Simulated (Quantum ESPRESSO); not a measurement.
System: CaSe.

```yaml
crystal:
  lattice:
    - [6.60000, 0.00000, 0.00000]
    - [0.00000, 0.00000, -6.60000]
    - [0.00000, 6.60000, 0.00000]
  atoms:
    - { symbol: Se, position: [0.25000, 0.75000, 0.25000] }
    - { symbol: Se, position: [0.75000, 0.75000, 0.75000] }
    - { symbol: Se, position: [0.75000, 0.25000, 0.25000] }
    - { symbol: Se, position: [0.25000, 0.25000, 0.75000] }
    - { symbol: Ca, position: [0.50000, 0.50000, 0.00000] }
    - { symbol: Ca, position: [0.00000, 0.50000, 0.50000] }
    - { symbol: Ca, position: [0.00000, 0.00000, 0.00000] }
    - { symbol: Ca, position: [0.50000, 0.00000, 0.50000] }
```

Space group F-43m; a structure from a database of computed crystals, not necessarily the ambient phase.

The calculation used Kohn-Sham DFT of a periodic cell, PBE, SSSP 1.3 efficiency PBE (Quantum ESPRESSO).

What can the converged valence pseudo-density tell about the bonding?

Answer. Ca–Se (2.86 Å): ρ is about 0.23 e/Å³ halfway, with its minimum of 0.2 e/Å³ about 1.3 Å from Ca.

Metal or insulator at this level of theory?

Answer. It is gapped, with a Kohn–Sham gap of 3.1 eV on the k-point mesh, an upper bound to the gap of this method.

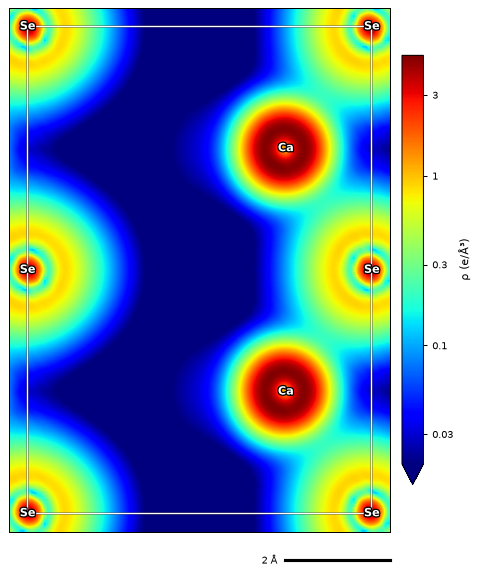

Computed valence pseudo-density on the (011) plane of the conventional cell. 

Run time: the PBE single point behind this (2 atoms in its input) took 28 s on one thread of AMD EPYC 9R14 (Zen 4). The host was shared with other jobs. The version of Quantum ESPRESSO was 7.5.
